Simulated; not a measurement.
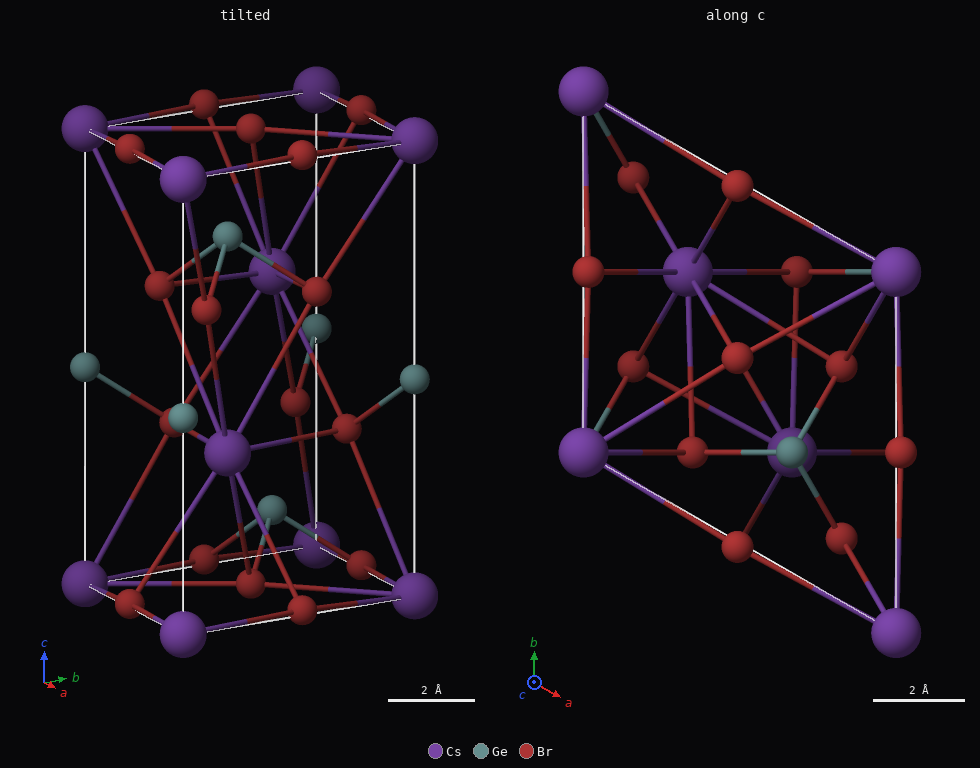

A ball-and-stick rendering, viewed slightly off an axis and along the c axis. The parallelepiped is the conventional unit cell.

Q: What ratio of elements does the structure have?

A: CsGeBr3. The cell holds 3 Cs, 3 Ge, 9 Br, counting shared atoms by their share.

Q: Name the space group.

A: R3m (No. 160), with Cs on 3a, Ge on 3a and Br on 9b.

Q: What are the neighbours of Ge?

A: Three Br in a trigonal pyramidal arrangement at about 2.6 Å.

Q: What is the topology of the bonding, in broad terms?

A: With all bonds counted the structure is a three-dimensional framework. Leaving out the bonds to Cs, what remains is separate GeBr3 groups.

Its origin is a structure listed in the Materials Project. The cell was then strained or its atoms displaced on purpose. It was run through an electronic-structure code as a DFT input.

Time and hardware: the LDA single point behind this (5 atoms in its input) took 12 s of wall time on one thread (processor not recorded). The program was a development build.
